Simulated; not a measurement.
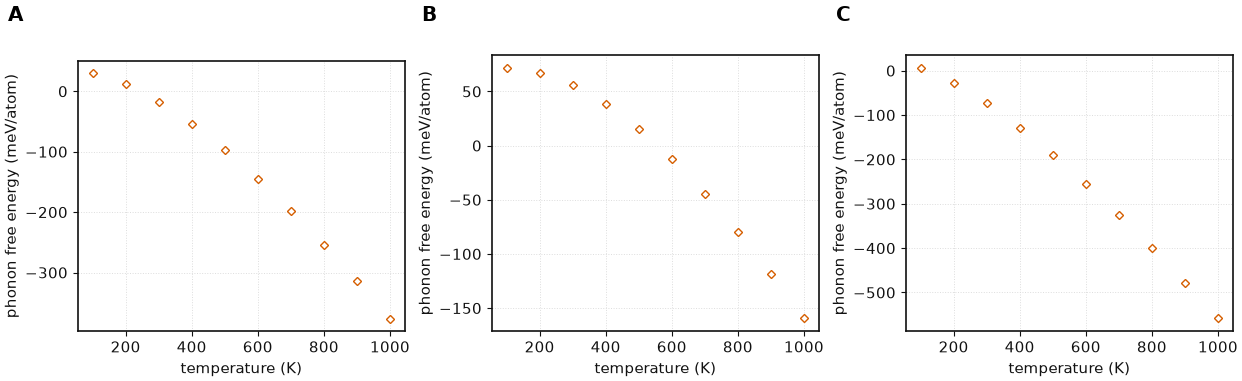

Each panel shows the phonon free energy against temperature for one of these solids: CaI₂, P-3m1 (No. 164), 40.2 Å³/atom; MgO, Fm-3m (No. 225), 9.4 Å³/atom; RbScS₂, R-3m (No. 166), 23.5 Å³/atom.

Computed with an electronic-structure code: plane-wave density functional theory, PAW datasets, Gaussian smearing 0.05 eV: harmonic lattice thermodynamics at fixed volume from displacements in the supercell given; kB is Boltzmann's constant. Level: PBEsol, no spin polarisation.

### Which panel belongs to which solid?

A is RbScS₂ (phonon free energy from −376 meV/atom to 30 meV/atom); B is MgO (phonon free energy from −160 meV/atom to 72 meV/atom); C is CaI₂ (phonon free energy from −559 meV/atom to 6 meV/atom).

For CaI₂, limits of the calculation: no dispersion term, layers or molecules are underbound.

Time and hardware: 3 timed runs behind this (PBEsol phonon) needed 52 s to 6.1 min of wall time each, on 4 threads of Arm Neoverse V1 or Arm Neoverse V2. The hosts were shared with other jobs. The program was a development build.
